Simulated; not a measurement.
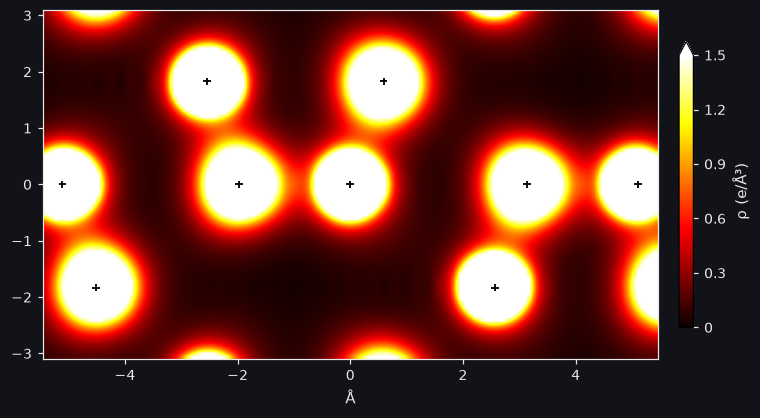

The valence charge density (pseudo) on a plane through atoms (crosses mark nuclei in the plane).

Method: Kohn-Sham DFT of a periodic cell, r2SCAN, built-in PAW.

Candidates:
A. ZrO$_{2}$, a = 5.09 Å, b = 5.09 Å, c = 5.09 Å, α = 90.00°, β = 90.00°, γ = 90.00°. Space group Fm-3m; a cell that goes back to a database of computed crystals (as listed there, or changed since), not necessarily the ambient phase.
B. GaN, a = 3.17 Å, b = 3.17 Å, c = 10.22 Å, α = 90.00°, β = 90.00°, γ = 120.00°. Space group P6₃mc; a cell that goes back to a database of computed crystals (as listed there, or changed since), not necessarily the ambient phase; not relaxed (largest force 0.5 eV/Å).

Q: Which candidate gave the map?

A: Candidate B: GaN on the (110) plane of the conventional cell, which holds Ga and N. Ga–N (1.92 Å): ρ is about 0.8 e/Å³ halfway. Ga–N (1.97 Å): the density is about 0.74 e/Å³ at the midpoint.

Wall time of the runs: r2SCAN band structure (3 atoms), 6 s on one thread of Intel Xeon at 2.3 GHz; r2SCAN single point (8 atoms), 10 s on 4 threads of Arm Neoverse V1. This isn't a like-for-like benchmark. The hosts were shared, so the times are rough. The program was a development build.
